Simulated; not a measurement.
System: ZrO₂, space group Fm-3m (No. 225).

The given structure:
```
CELL_PARAMETERS angstrom
0.00000 2.53500 2.53500
2.53500 0.00000 2.53500
2.53500 2.53500 0.00000
ATOMIC_POSITIONS crystal
Zr 0.00000 0.00000 0.00000
O 0.25000 0.25000 0.25000
O 0.75000 0.75000 0.75000
```

Computed with an electronic-structure code: all atoms of one element of a crystal moved along a line, all else fixed, by plane-wave density functional theory with PAW datasets, free energies less that of the undisturbed cell; scalar-relativistic. Level: r2SCAN, no spin polarisation.

| setting | value |
| --- | --- |
| wave cutoff | 500 eV |
| k mesh | 8×8×8 |
| occupations | Gaussian |
| smearing width | 0.05 eV |
| k shift | (0, 0, 0) (mesh steps) |
| start | as given |
| moved element | Zr |
| direction | (0.7071, 0.7071, 0) (Cartesian unit vector) |

The points at displacement −0.075, −0.025, 0.05 and 0.1 follow from computed ones by symmetry.

Describe the result: the energy change against displacement. The displacement takes the values −0.1000, −0.0750, −0.0500, −0.0250, 0.0000, 0.0125, 0.0250, 0.0375, 0.0500, 0.0625, 0.0750, 0.0875, 0.1000 Å.

The energy change is 0.0297 eV/cell at displacement −0.1000 Å and 0.0297 eV/cell at 0.1000 Å; the lowest computed point is at displacement 0.0000 Å (0.0000 eV/cell), and no other minimum shows. The harmonic force constant k (E = k x²/2 near the start) is 5.69 eV/Å².

```json
{"displacement (Å)": "-0.1000", "energy change (eV/cell)": "0.0297"}
{"displacement (Å)": "-0.0750", "energy change (eV/cell)": "0.0164"}
{"displacement (Å)": "-0.0500", "energy change (eV/cell)": "0.0072"}
{"displacement (Å)": "-0.0250", "energy change (eV/cell)": "0.0018"}
{"displacement (Å)": "0.0000", "energy change (eV/cell)": "0.0000"}
{"displacement (Å)": "0.0125", "energy change (eV/cell)": "0.0004"}
{"displacement (Å)": "0.0250", "energy change (eV/cell)": "0.0018"}
{"displacement (Å)": "0.0375", "energy change (eV/cell)": "0.0040"}
{"displacement (Å)": "0.0500", "energy change (eV/cell)": "0.0072"}
{"displacement (Å)": "0.0625", "energy change (eV/cell)": "0.0113"}
{"displacement (Å)": "0.0750", "energy change (eV/cell)": "0.0164"}
{"displacement (Å)": "0.0875", "energy change (eV/cell)": "0.0225"}
{"displacement (Å)": "0.1000", "energy change (eV/cell)": "0.0297"}
```

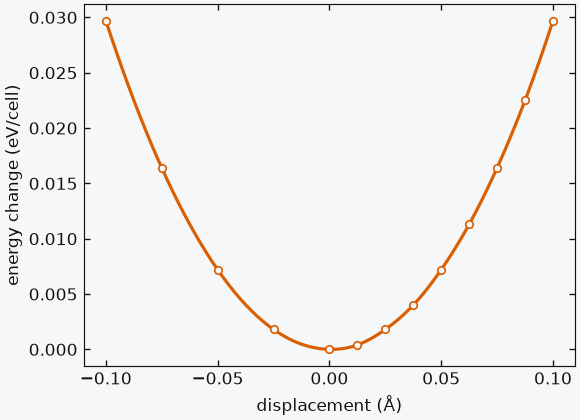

Note: reference crystal is not relaxed.

Run times: 9 of the runs behind this (r2SCAN single point; inputs of 3 atoms) needed 6.6 to 9.6 s of wall time each (median 8 s), on one thread of Intel Xeon at 2.5 GHz (Skylake/Cascade Lake) or Intel Xeon at 2.7 GHz. Launch command: `dft run input.yaml --threads 1 --pin off --max-ram 2560MiB --backend cpu --events-out ev --progress --plain --runs-dir out`. The hosts were shared with other jobs. The program was a development build.
